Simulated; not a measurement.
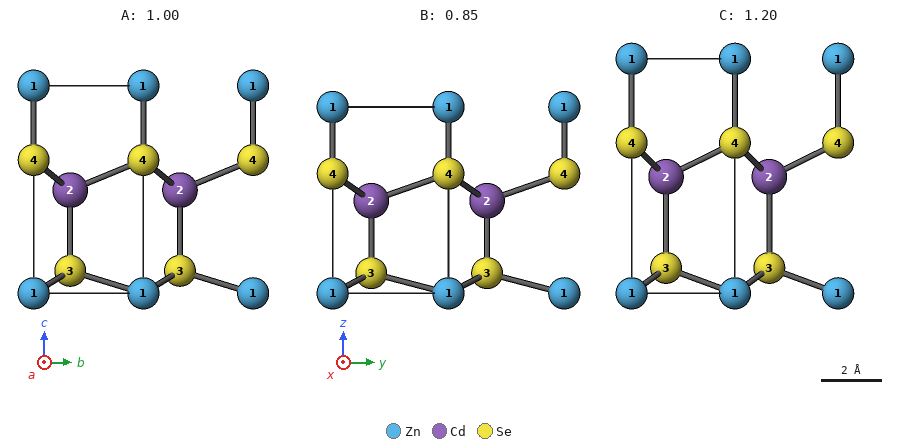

Crystalline ZnCdSe2 (P3m1): the ratio of the cell's length along z to its lengths across, counted as 1 for the reference, is changed at fixed volume (a c/a path), with the atoms kept at their fractional coordinates. x, y and z are the Cartesian axes of the input. A ball-and-stick model of the cell of the calculation, repeated 1 × 2 × 1 with one cell outlined, seen along the a axis.

Theory: DFT PBE, scalar-relativistic, plane waves, PAW. Set-up: plane-wave cutoff 420 eV; k-point mesh 9 × 9 × 6; occupations gaussian; smearing width 0.05 eV; no spin polarisation. Energies (free energies at the smearing named) are counted from the cell as listed in its source, which wasn't relaxed.

Question: Order these geometries by energy, lowest first.

Answer: Lowest first: A (the relative ratio 1.00, 0.0 meV/atom), C (the relative ratio 1.20, 124.6 meV/atom), B (the relative ratio 0.85, 157.4 meV/atom). Over the whole scan: of the computed points the lowest is at the relative ratio 1.00, 0.0 meV/atom. The distortion keeps the space group P3m1. At the relative ratio 1.20 the cell of the drawing goes a 4.225 → 3.976 Å, b 4.225 → 3.976 Å, c 6.925 → 7.820 Å.

Cost: 5 of the runs behind this (PBE single point; inputs of 4 atoms) took 19 to 27 s of wall time each (median 24 s), on one thread (processor not recorded). Launch command: `dft run input.yaml --threads 1 --pin off --max-ram 1228MiB --backend cpu --events-out ev --progress --plain --runs-dir out`. The program was a development build.
